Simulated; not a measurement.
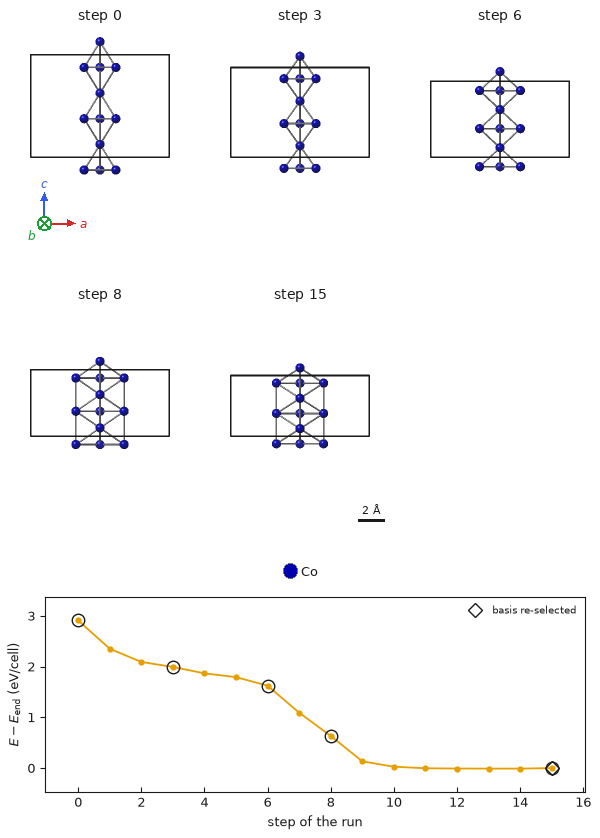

Frames of a relaxation of a wire of composition Co, marked on the history of the run. Style: ball-and-stick. Shown: the 2 repeat of the cell, with the vacuum cut short, along the b axis.

Case: wire along [0 0 1], 4 atoms a period.

The calculation used DFT PBE, scalar-relativistic, plane waves, PAW. (plane-wave cutoff 420 eV; k-point mesh 1 × 1 × 8; occupations gaussian; smearing width 0.05 eV; collinear spin; cell relaxed at fixed a, b, alpha, beta, gamma; force threshold 0.02 eV/Å; at most 45 steps)

Q: What happens along the run?

A: The energy falls by 2.910 eV per cell of the calculation in 14 accepted moves (15 points after the start). The largest force component goes from 1.8 to 0.0052 eV/Å. The SCF was repeated once at an unchanged geometry on a basis and grid sized afresh for the cell, which shifted the energy by 10.8 meV per cell of the calculation at most. A Co atom moves most relative to the structure's centre: 0.93 Å. Along the periodic axis the drawn cell goes c 8.066 → 4.771 Å (−40.9 %). Near-neighbour distances that change, for instance: Co–Co 4.033 → 2.385 Å, Co–Co 2.494 → 3.711 Å, Co–Co 2.494 → 2.289 Å, Co–Co 2.478 → 2.342 Å. New near contacts form: Co–Co (4.03 → 2.39 Å). Near contacts open: Co–Co (2.49 → 3.71 Å). Among the angles between lasting bonds that change: Co–Co–Co 146.2° → 87.5°, Co–Co–Co 108.9° → 58.5°, Co–Co–Co 60.0° → 108.3°. The run took 3.6 min on 4 threads of Intel(R) Xeon(R) Platinum 8259CL CPU @ 2.50GHz (Skylake/Cascade Lake), with other jobs on the host, peak memory 1 GiB. Energy changes below include the shifts from bases selected anew. From step 0 to 3: a Co atom moves most (0.11 Å), energy −0.916 eV per cell of the calculation. From step 3 to 6: Co atoms move most (0.35 Å), energy −0.370 eV per cell of the calculation. From step 6 to 8: Co atoms move most (0.34 Å), energy −0.990 eV per cell of the calculation. From step 8 to 15: a Co atom moves most (0.36 Å), energy −0.634 eV per cell of the calculation.

```json
{"step": "0", "E − E(0), meV/atom": "0.00", "largest force component, eV/Å": "1.8095", "note": ""}
{"step": "1", "E − E(0), meV/atom": "-139.46", "largest force component, eV/Å": "0.8335", "note": ""}
{"step": "2", "E − E(0), meV/atom": "-204.49", "largest force component, eV/Å": "0.4549", "note": ""}
{"step": "3", "E − E(0), meV/atom": "-228.97", "largest force component, eV/Å": "0.8310", "note": ""}
{"step": "4", "E − E(0), meV/atom": "-260.80", "largest force component, eV/Å": "0.5326", "note": ""}
{"step": "5", "E − E(0), meV/atom": "-279.28", "largest force component, eV/Å": "0.2543", "note": ""}
{"step": "6", "E − E(0), meV/atom": "-321.36", "largest force component, eV/Å": "0.4736", "note": ""}
{"step": "7", "E − E(0), meV/atom": "-454.33", "largest force component, eV/Å": "0.7429", "note": ""}
{"step": "8", "E − E(0), meV/atom": "-568.98", "largest force component, eV/Å": "0.8521", "note": ""}
{"step": "9", "E − E(0), meV/atom": "-694.17", "largest force component, eV/Å": "0.5686", "note": ""}
{"step": "10", "E − E(0), meV/atom": "-720.73", "largest force component, eV/Å": "0.4156", "note": ""}
{"step": "11", "E − E(0), meV/atom": "-728.31", "largest force component, eV/Å": "0.3146", "note": ""}
{"step": "12", "E − E(0), meV/atom": "-729.75", "largest force component, eV/Å": "0.1056", "note": ""}
{"step": "13", "E − E(0), meV/atom": "-730.08", "largest force component, eV/Å": "0.0164", "note": ""}
{"step": "14", "E − E(0), meV/atom": "-730.13", "largest force component, eV/Å": "0.0037", "note": ""}
{"step": "15", "E − E(0), meV/atom": "-727.43", "largest force component, eV/Å": "0.0052", "note": "same geometry, new basis"}
```

Limits of the set-up: the k-point mesh may be coarse for a cell with partly filled bands.
